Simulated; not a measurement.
Al₃GaN₄ (space group Pm, No. 6). Coordinates: the input geometry of an electronic-structure calculation (not necessarily at equilibrium).

Space group Pm (No. 6). a = 5.038 Å, b = 3.125 Å, c = 5.411 Å, α = 90.00°, β = 90.04°, γ = 90.00°

| atom | site | symmetry | x | y | z |
| --- | --- | --- | --- | --- | --- |
| Al | 1b | m | 0.5001 | 0.5000 | 0.1673 |
| Al | 1b | m | 0.0008 | 0.5000 | 0.8350 |
| Al | 1a | m | 0.0009 | 0.0000 | 0.3316 |
| Ga | 1a | m | 0.4997 | 0.0000 | 0.6662 |
| N | 1a | m | 0.1101 | 0.0000 | 0.6663 |
| N | 1b | m | 0.1226 | 0.5000 | 0.1672 |
| N | 1b | m | 0.6259 | 0.5000 | 0.8413 |
| N | 1a | m | 0.6235 | 0.0000 | 0.3253 |

Describe how the polyhedra about Al and Ga are linked (bonds: Al–N below 2.1 Å and Ga–N below 2.2 Å).

Al: AlN4 tetrahedron, sharing corners with twelve neighbours; Ga: GaN4 tetrahedron, sharing corners with twelve neighbours.

They form a three-dimensional framework of corner-sharing tetrahedra.

Centre to centre across a shared corner: 3.09 to 3.14 Å.

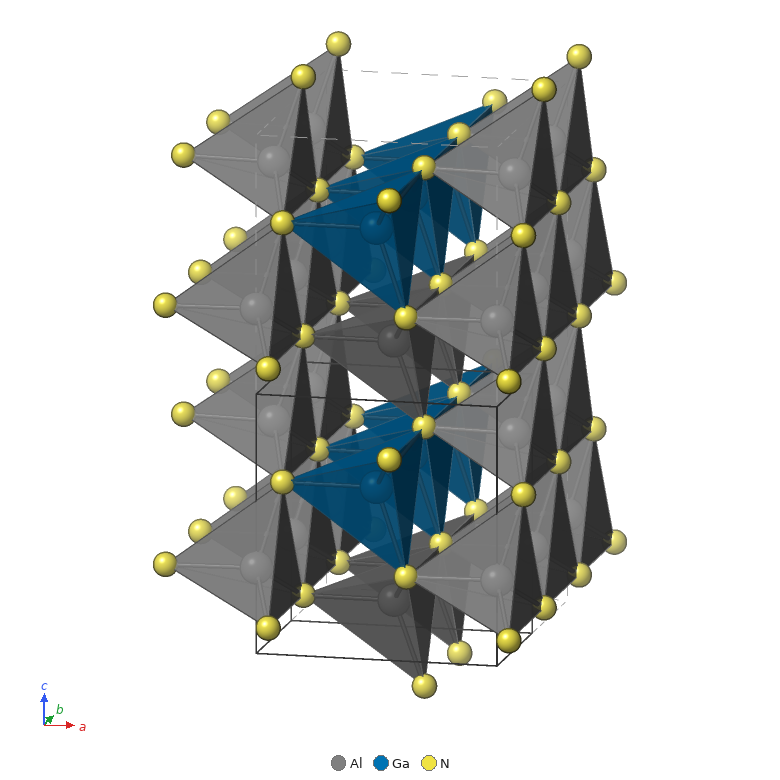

Polyhedra are drawn about Al and Ga (bonds: Al–N below 2.1 Å and Ga–N below 2.2 Å); other atoms are plain spheres.

A run of the PBE single point behind this (8 atoms in its input) needed 14 s of wall time on one thread of Intel Xeon Platinum 8488C (Sapphire Rapids), with a peak memory of 0.54 GiB. The host was shared with other jobs. The program was a development build.
